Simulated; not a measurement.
## A series of single points on CsSnI3

System: CsSnI3 (5 atoms in the cell).
Method: Kohn-Sham DFT of a periodic cell, PBE, all-electron LAPW, scalar-relativistic, no spin polarisation.

The 7 runs differ only in the geometry, by an even scaling of the cell at fixed fractional positions. The structure derives from an entry of the Crystallography Open Database.

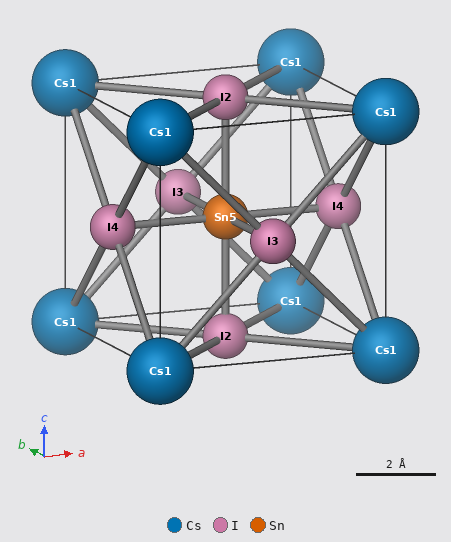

Figure 1. The structure of run 4 (ball-and-stick view of the cell of the calculation, seen slightly off an axis; atoms are numbered from 1 in the order of the input).

### Input of run 4
```yaml
crystal:
  lattice:
    - [6.2057, 0.0, 0.0]
    - [0.0, 6.2057, 0.0]
    - [0.0, 0.0, 6.2057]
  atoms:
    - { symbol: Cs, position: [0.0, 0.0, 0.0] }
    - { symbol: I, position: [0.5, 0.5, 0.0] }
    - { symbol: I, position: [0.5, 0.0, 0.5] }
    - { symbol: I, position: [0.0, 0.5, 0.5] }
    - { symbol: Sn, position: [0.5, 0.5, 0.5] }
kpoints:
  mp_grid: { grid: [5, 5, 5] }
scf:
  occupations: { method: fermi_dirac, width: 0.05 }
hamiltonian:
  xc: pbe
  pseudopotentials: { kind: all_electron, lapw: { basis_error: 0.001 } }
output:
  forces: true
  stress: true
  eigenvalues: true
```

Command:
```bash
dft run input.yaml --threads 4 --pin off --max-ram 12288MiB --backend cpu --events-out ev --progress --plain --runs-dir out
```

Lattice vectors (Å) and fractional positions of run 4:
```
   6.205700    0.000000    0.000000
   0.000000    6.205700    0.000000
   0.000000    0.000000    6.205700
Cs  0.000000  0.000000  0.000000
I   0.500000  0.500000  0.000000
I   0.500000  0.000000  0.500000
I   0.000000  0.500000  0.500000
Sn  0.500000  0.500000  0.500000
```

Run 2 differs from it as follows:
```diff
-    - [6.2057, 0.0, 0.0]
-    - [0.0, 6.2057, 0.0]
-    - [0.0, 0.0, 6.2057]
+    - [6.1218289079, 0.0, 0.0]
+    - [0.0, 6.1218289079, 0.0]
+    - [0.0, 0.0, 6.1218289079]
```

### Results, with one run withheld

```tsv
run	volume per atom (Å³)	free energy per atom, from the lowest run given (meV)	pressure (GPa)	gap on the mesh (eV)
1	44.929	22.38	1.79	1.69
2	45.885	?	?	?
3	46.841	6.57	0.90	1.73
4	47.797	2.33	0.53	1.75
5	48.753	0.22	0.19	1.77
6	49.709	0.00	−0.11	1.79
7	50.665	1.48	−0.38	1.81
```

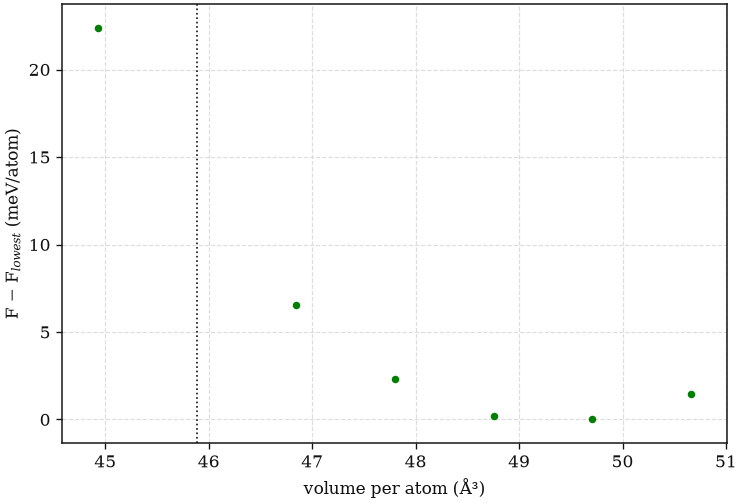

Figure 2. Free energy per atom of the runs given; the dotted line marks run 2.

Estimate the energy of run 2 from the others.

A cubic polynomial in V^(−2/3) (the Birch–Murnaghan form), fitted to the 6 runs given, misses them by at most 0.01 meV per atom. With x = V^(−2/3) − 0.07566 Å⁻², it reads F = 1.5764 + 2574 x + 9.7649e+05 x² + 3.8003e+06 x³ (meV per atom). At run 2 it gives 13.16 meV per atom, and the run itself gives 13.16. The slope of the fit gives a pressure −dF/dV of 1.32 GPa there, and the run prints 1.32 GPa. The fit has its minimum at 49.345 Å³ per atom, where V d²F/dV² gives 15.3 GPa: the bulk modulus at this level, since symmetry fixes the shape and the positions. The gap on the mesh goes, without turning, from 1.69 eV in run 1 to 1.81 eV in run 7; run 2 has 1.71 eV. These are gaps of this functional on this mesh, which can miss the band edges; they aren't the measured gap.

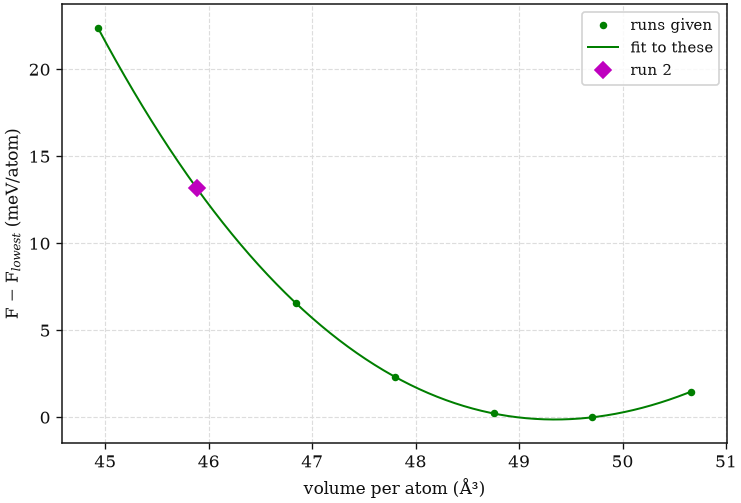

Figure 3. The fit and the withheld run.

### Output, shortened to warnings, some set-up lines, iterations and results (run 2)
```
Basis set: ecut = 197.08275790170939 eV, 1419 PW (Γ), exchange–correlation at level 2
Symmetry: 48 space group operations
k-points: 10 of 125
Initial density: superposition of atomic densities (chi_scale 0.1, normalization cell, long waves kept (reshape's long-wave potential 0.01 eV rms))
[...]
SCF iter   1: F=—  HF=-960905.589499 eV  |F-HF|=—  |Δ(HF+E_count)|=         —  Δρ=1.01e-2  dr2=6.78e-1  ethr=5.49e-4  ⟨swp⟩=3.0  Hψ=4731  notcnv=0
SCF iter   2: F=—  HF=-960905.392071 eV  |F-HF|=—  |Δ(HF+E_count)|=   1.97e-1  Δρ=4.78e-3  dr2=1.46e-1  ethr=5.46e-4  ⟨swp⟩=2.0  Hψ=2370  notcnv=0
SCF iter   3: F=—  HF=-960905.381361 eV  |F-HF|=—  |Δ(HF+E_count)|=   1.07e-2  Δρ=1.92e-3  dr2=2.40e-2  ethr=1.18e-4  ⟨swp⟩=2.0  Hψ=2370  notcnv=0
SCF iter   4: F=—  HF=-960905.388049 eV  |F-HF|=—  |Δ(HF+E_count)|=         —  Δρ=4.49e-4  dr2=1.10e-3  ethr=8.84e-7  ⟨swp⟩=2.0  Hψ=3882  notcnv=0
SCF iter   5: F=—  HF=-960905.387667 eV  |F-HF|=—  |Δ(HF+E_count)|=   3.82e-4  Δρ=1.23e-4  dr2=7.45e-5  ethr=8.84e-7  ⟨swp⟩=3.0  Hψ=2379  notcnv=0
SCF iter   6: F=—  HF=-960905.387761 eV  |F-HF|=—  |Δ(HF+E_count)|=   9.38e-5  Δρ=4.67e-5  dr2=1.18e-5  ethr=6.01e-8  ⟨swp⟩=3.0  Hψ=2363  notcnv=0
SCF iter   7: F=—  HF=-960905.387773 eV  |F-HF|=—  |Δ(HF+E_count)|=   1.20e-5  Δρ=1.87e-5  dr2=1.41e-6  ethr=9.49e-9  ⟨swp⟩=3.0  Hψ=2372  notcnv=0
SCF iter   8: F=-960905.387775 eV  HF=-960905.387775 eV  |F-HF|=1.76e-7  |Δ(HF+E_count)|=   2.32e-6  Δρ=4.64e-6  dr2=8.43e-8  ethr=1.13e-9  ⟨swp⟩=3.0  Hψ=2373  notcnv=0
SCF 1 converged in 8 iterations: F = -960905.387775 eV  dr2 = 8.43e-8
SCF converged after 8 iterations
Free energy (F): -960905.387775 eV
Harris-Foulkes:  -960905.387775 eV  (|F-HF|=1.76e-7)
Internal energy: -960905.387775 eV  (E = F + TS)
E sigma→0 (E₀):  -960905.387775 eV
Entropy (-TS):   -0.000000 eV (-0.000 meV/atom)
Fermi energy:    7.496790 eV
--- Per-component energies (eV) ---
  E_band       = -6993.382433
  E_kinetic    = 1016875.696411
  E_xc         = -24560.834937
  E_electrostatic = -1953220.249248  (all electrons and nuclei)
  E_smearing   = -0.000000  (= −TS)
  E_closure    = 0.000000  (closes the sum)
  E_atoms      = -960891.459078  (free atoms, spherical and without spin; not in F)
  Σ components = -960905.387775   (vs F -960905.387775, Δ=0.00e0)
  Basis errors (estimates in eV, not in F): energy 4.3e-4 per atom: plane waves 4.0e-4 (2.2e-4 summed), levels above the bands 1.2e-56, relativity 2.0e-8, radial functions 3.5e-5, core shells 2.1e-9; eigenvalues (radial functions only) 1.8e-5; not estimated: angular momenta, meshes, grids; target …
--- Forces (eV/Å), atoms counted from 1 ---
  atom   1  Cs    -0.00000000    -0.00000000     0.00000000
  atom   2  I      0.00000000     0.00000000     0.00000000
  atom   3  I      0.00000000    -0.00000000    -0.00000000
  atom   4  I      0.00000000     0.00000000    -0.00000000
  atom   5  Sn     0.00000000    -0.00000000     0.00000000
  max |Σ_I F_I| component: 3.22e-30 eV/Å
--- Stress (GPa, compression-positive) ---
        1.319843       0.000000       0.000000
        0.000000       1.319843       0.000000
        0.000000       0.000000       1.319843
  P = ⅓ Tr σ = 1.3198 GPa (13.198 kbar)
```

Cost: 7 timed runs behind this (PBE single point; inputs of 5 atoms) took 6.3 to 6.9 s of wall time each (median 6.6 s), on 4 threads of Arm Neoverse V2. The hosts were shared with other jobs. The program was a development build.
